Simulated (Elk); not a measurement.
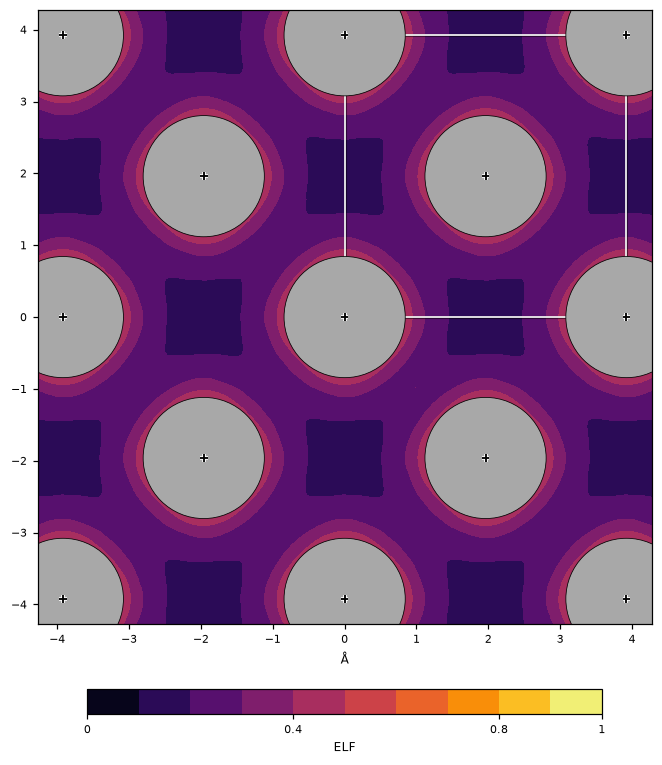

The electron localisation function on a plane through atoms (crosses mark nuclei in the plane; grey discs cover the cores).

Method: Kohn-Sham DFT of a periodic cell, LDA, APW+lo (Elk).

Candidates:
A. Pt, a = 3.92 Å, b = 3.92 Å, c = 3.92 Å, α = 90.00°, β = 90.00°, γ = 90.00°. Space group Fm-3m.
B. SnS2, a = 3.64 Å, b = 3.64 Å, c = 5.87 Å, α = 90.00°, β = 90.00°, γ = 120.00°. Space group P-3m1.

**Which candidate gave the map?**

Candidate A: Pt on the (100) plane of the conventional cell, which holds Pt. Pt–Pt (2.77 Å): the ELF is about 0.30 at the midpoint; no localised pair shows between them.

Of two timed runs behind this (LDA band structure), the shorter took 15 s of wall time and the longer 18 s, on 4 threads of Arm Neoverse V1 or Intel Xeon Platinum 8559C (Emerald Rapids). The hosts were shared with other jobs.
